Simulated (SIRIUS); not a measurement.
System: Ca (space group Fm-3m).

Method: all-electron LAPW DFT, no spin polarisation; energies at scaled volumes of the given cell, shape and fractions fixed, counted from the fit's minimum, third-order Birch-Murnaghan fit (SIRIUS 7.12.0). All runs: no spin polarisation.

| setting | value |
| --- | --- |
| k mesh | 8×8×8 |
| occupations | Fermi–Dirac |
| smearing width | 0.05 eV |
| potentials | all electron FP LAPW |

Describe the result: the energy against volume, with one curve for each functional. The cases: revPBE; RPBE.

The fitted equilibrium volumes, smallest first, are revPBE 43.898, RPBE 44.408 Å³/atom. The fitted bulk moduli, smallest first, are RPBE 16.1, revPBE 16.2 GPa.

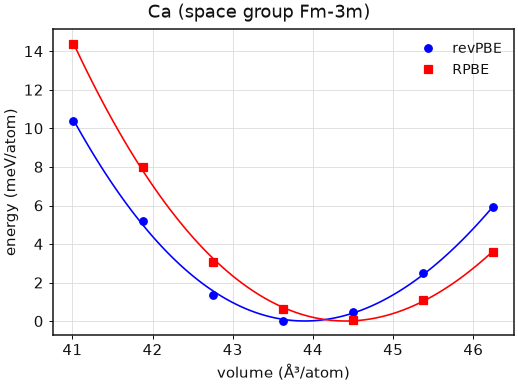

Wall-clock times: RPBE equation of state, 1.9 min; revPBE equation of state, 2 min. They ran on one thread of AMD EPYC 7R43 (Zen 3). This isn't a like-for-like benchmark. The hosts were shared with other jobs.
